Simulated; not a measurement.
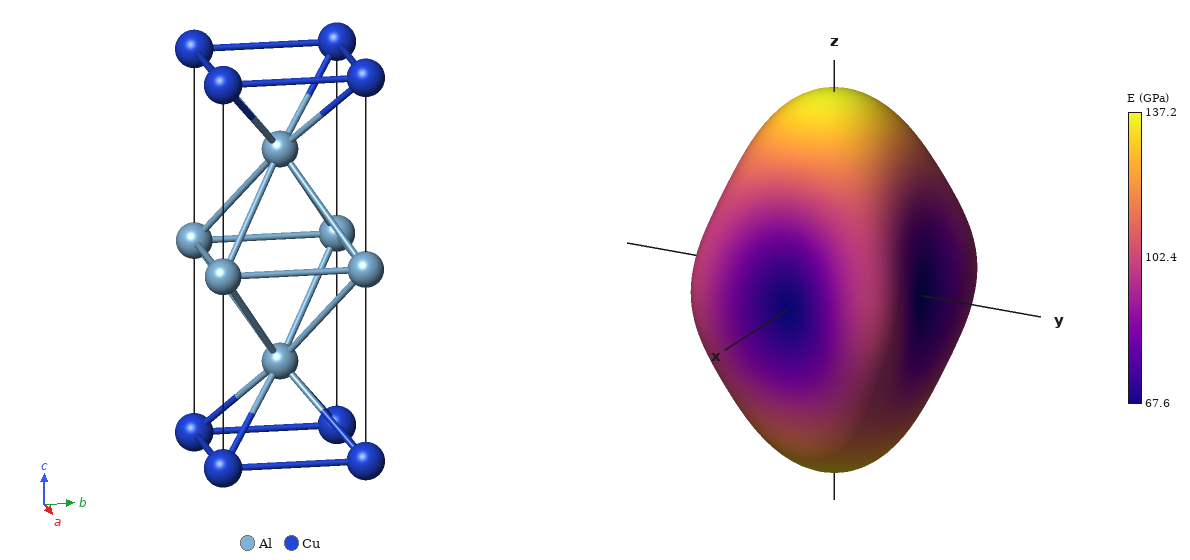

The picture above shows the Young's modulus as a surface whose radius and colour give its value in each direction for Al₃Cu, space group P4/mmm (No. 123). The cell is drawn beside the plot.

The given structure:
```yaml
crystal:
  lattice:
    - [2.80960, 0.00000, 0.00000]
    - [0.00000, 2.80960, 0.00000]
    - [0.00000, 0.00000, 7.64462]
  atoms:
    - { symbol: Al, position: [0.00000, 0.00000, 0.50000] }
    - { symbol: Al, position: [0.50000, 0.50000, 0.22347] }
    - { symbol: Al, position: [0.50000, 0.50000, 0.77653] }
    - { symbol: Cu, position: [0.00000, 0.00000, 0.00000] }
```

Method: elastic stress-strain coefficients at zero temperature from small strains of the given cell, Voigt order xx yy zz yz xz xy, Cartesian axes of the cell vectors; plane waves with PAW datasets, Γ-centred k mesh. Level: PBE, no spin polarisation.

| setting | value |
| --- | --- |
| wave cutoff | 420 eV |
| k mesh | 16×16×6 |
| occupations | Fermi–Dirac |
| smearing width | 0.15 eV |
| ions | relaxed |
| strain amplitude | 0.005 |

How anisotropic is Young's modulus?

Over all directions E runs from 68 to 137 GPa, a ratio of 2.0.

What is E along the Cartesian axes and along their diagonal?

E is 68 GPa along x, 68 GPa along y and 137 GPa along z, and 102 GPa along the body diagonal x + y + z.

Limits of the calculation: metal sensitive to the k mesh.

Time and hardware: the PBE elastic-constant run behind this (4 atoms in its input) took 6 min of wall time on one thread of Intel Xeon 6975P-C (Granite Rapids), with a peak memory of 0.76 GiB. Command: `dft run input.yaml --threads 1 --pin off --max-ram 3072MiB --backend cpu --events-out ev --progress --plain --runs-dir out`. The host was shared with other jobs. The program was a development build.
